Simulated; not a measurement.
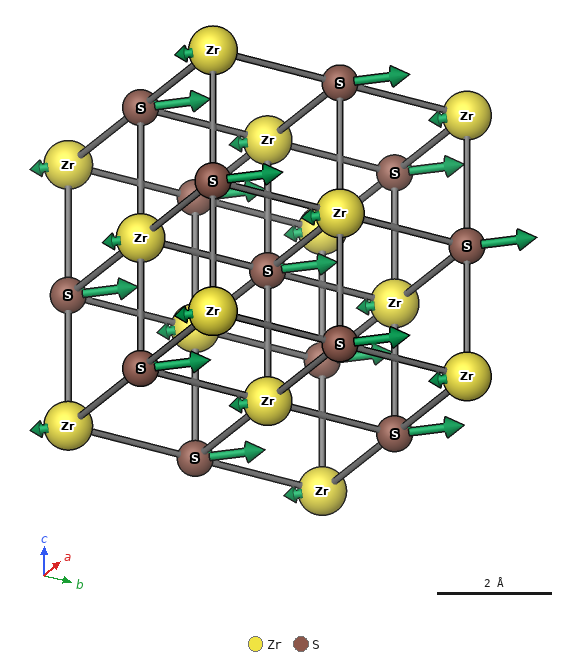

One vibrational mode of solid ZrS at the zone centre. The green arrows are the displacements of the atoms (eigenvector over the root of the mass), of arbitrary overall length and sign. Style: ball-and-stick. Shown: the conventional cell (4 times the calculation's cell), from a free direction. Lengths and directions refer to the drawn axes.

Theory: DFT LDA, scalar-relativistic, plane waves, PAW. Set-up: plane-wave cutoff 420 eV; k-point mesh 16 × 16 × 16; occupations fermi dirac; smearing width 0.15 eV; no spin polarisation.

The frequencies depend somewhat on the k-mesh and the smearing.

Question: What mode is this, and where does it lie in the spectrum?

Answer: This is the T₁u mode (triply degenerate; one member of the set is drawn) at 269 cm⁻¹, the only optical level, infrared-active by symmetry. The S sublattice moves against the Zr sublattice, along [1 1 0]; the kinetic energy is shared as S 74 %, Zr 26 %. In this calculation the crystal has no gap, so free carriers would screen its infrared response.

Timing: a run of the LDA phonon calculation behind this took 23 min (wall time) on 2 threads of Arm Neoverse N1, with a peak memory of 3.9 GiB. The command was `dft run input.yaml --threads 2 --pin off --max-ram 6144MiB --backend cpu --events-out ev --progress --plain --runs-dir out`. The host was shared, so the time is rough. The program was a development build.
